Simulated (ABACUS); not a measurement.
**Energy of LaGaO$_{3}$ along an even scaling of the cell**

System: LaGaO$_{3}$ (Pm-3m, 5 atoms in the cell).
Method: Kohn-Sham DFT of a periodic cell, PBE, PseudoDojo NC SR 0.4.1 PBE standard, no spin polarisation (ABACUS 3.10.1).

The 7 runs differ only in the geometry, by an even scaling of the cell at fixed fractional positions. The structure derives from a Materials Project entry.

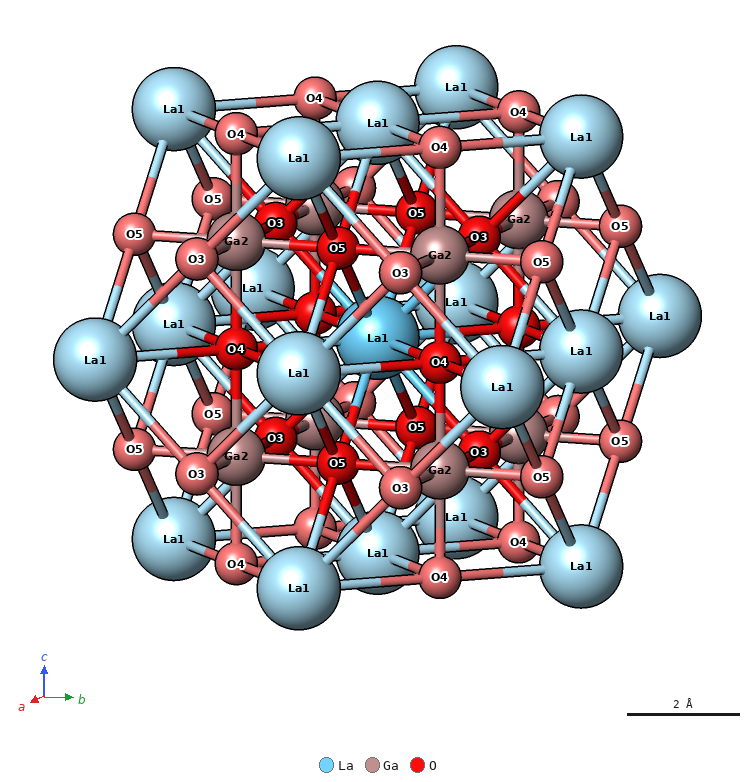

Figure 1. The structure of run 4 (ball-and-stick view of the cell of the calculation, seen slightly off an axis; neighbours outside the cell are drawn fainter; atoms are numbered from 1 in the order of the input).

## The input of run 4
```
INPUT_PARAMETERS
suffix              LaGaO3
calculation         scf
basis_type          pw
pseudo_dir          ./
symmetry            1
dft_functional      pbe
ecutwfc             111
pseudo_rcut         10
nspin               1
nbands              26
ks_solver           dav
smearing_method     fd
smearing_sigma      0.00367493
scf_thr             1e-08
scf_nmax            100
mixing_type         broyden
mixing_beta         0.7
cal_force           1
cal_stress          1
kpar                4
```

## File STRU of run 4
```
ATOMIC_SPECIES
La 138.9055 La.upf
Ga 69.7230 Ga.upf
O 15.9990 O.upf

LATTICE_CONSTANT
1.8897261246

LATTICE_VECTORS
3.9134560000 0.0000000000 0.0000000000
0.0000000000 3.9134560000 0.0000000000
0.0000000000 0.0000000000 3.9134560000

ATOMIC_POSITIONS
Direct

La
0.0
1
0.5000000000 0.5000000000 0.5000000000 1 1 1

Ga
0.0
1
0.0000000000 0.0000000000 0.0000000000 1 1 1

O
0.0
3
0.5000000000 0.0000000000 0.0000000000 1 1 1
0.0000000000 0.0000000000 0.5000000000 1 1 1
0.0000000000 0.5000000000 0.0000000000 1 1 1
```

## File KPT of run 4
```
K_POINTS
0
Gamma
7 7 7 0 0 0
```

Command:
```bash
OMP_NUM_THREADS=1 mpirun -np 4 abacus > log
```

Run 2 differs from it as follows:
```diff
-3.9134560000 0.0000000000 0.0000000000
-0.0000000000 3.9134560000 0.0000000000
-0.0000000000 0.0000000000 3.9134560000
+3.8605649758 0.0000000000 0.0000000000
+0.0000000000 3.8605649758 0.0000000000
+0.0000000000 0.0000000000 3.8605649758
```

## Results, with one run withheld

```csv
run,volume per atom (Å³),"free energy per atom, from the lowest run given (meV)",pressure (GPa),gap on the mesh (eV)
1,11.268,24.96,12.09,3.51
2,11.508,?,?,?
3,11.747,2.24,3.37,3.47
4,11.987,0.00,−0.34,3.44
5,12.227,3.01,−3.66,3.34
6,12.467,10.72,−6.63,3.10
7,12.706,22.64,−9.29,2.88
```

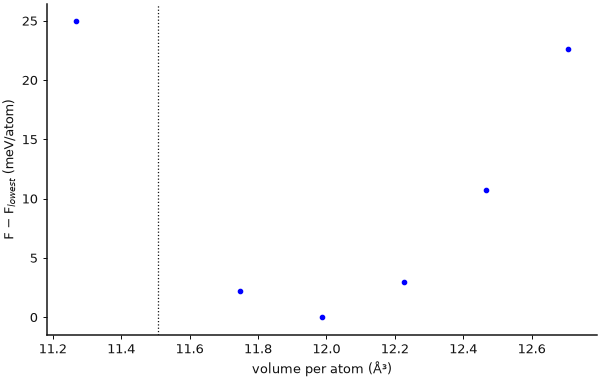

Figure 2. Free energy per atom of the runs given; the dotted line marks run 2.

Estimate the energy of run 2 from the others.

A cubic polynomial in V^(−2/3) (the Birch–Murnaghan form), fitted to the 6 runs given, misses them by at most 0.01 meV per atom. With x = V^(−2/3) − 0.19024 Å⁻², it reads F = 0.31071 − 740.26 x + 4.0494e+05 x² + 4.5782e+05 x³ (meV per atom). At run 2 it gives 10.32 meV per atom, and the run itself gives 10.34. The slope of the fit gives a pressure −dF/dV of 7.51 GPa there, and the run prints 7.50 GPa. The fit has its minimum at 11.965 Å³ per atom, where V d²F/dV² gives 177 GPa: the bulk modulus at this level, since symmetry fixes the shape and the positions. The gap on the mesh goes, without turning, from 3.51 eV in run 1 to 2.88 eV in run 7; run 2 has 3.49 eV. These are gaps of this functional on this mesh, which can miss the band edges; they aren't the measured gap.

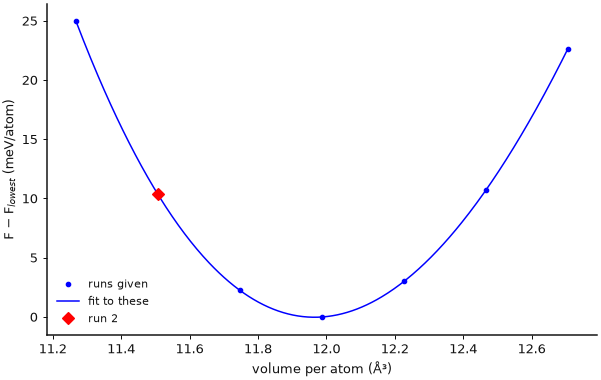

Figure 3. The fit and the withheld run.

## Some lines of the output (run 2)
```
[...]
 E_Fermi        0.8561580635         11.6486280516
 E_Fermi        1.0807402846         14.7042259286
 E_Fermi        0.9981995669         13.5812018508
 E_Fermi        1.0874976741         14.7961649299
 E_Fermi        1.0832833532         14.7388261524
 E_Fermi        1.0873097551         14.7936081603
 E_Fermi        1.0886773503         14.8122152478
 E_Fermi        1.0882909352         14.8069578001
 E_KS(sigma->0) -322.8546290753      -4392.6625811001
 E_Fermi        1.0882366129         14.8062187081
 final etot is -4392.6625811 eV
 EFERMI = 14.806218708 eV
 TOTAL-PRESSURE: 74.981115 KBAR
 !FINAL_ETOT_IS -4392.6625811001204056 eV
```

Run times: 7 timed runs behind this (PBE equation of state; inputs of 5 atoms) needed 21 to 31 s of wall time each (median 25 s), on 4 MPI ranks of Intel Xeon Platinum 8559C (Emerald Rapids). The hosts were shared, so the times are rough.
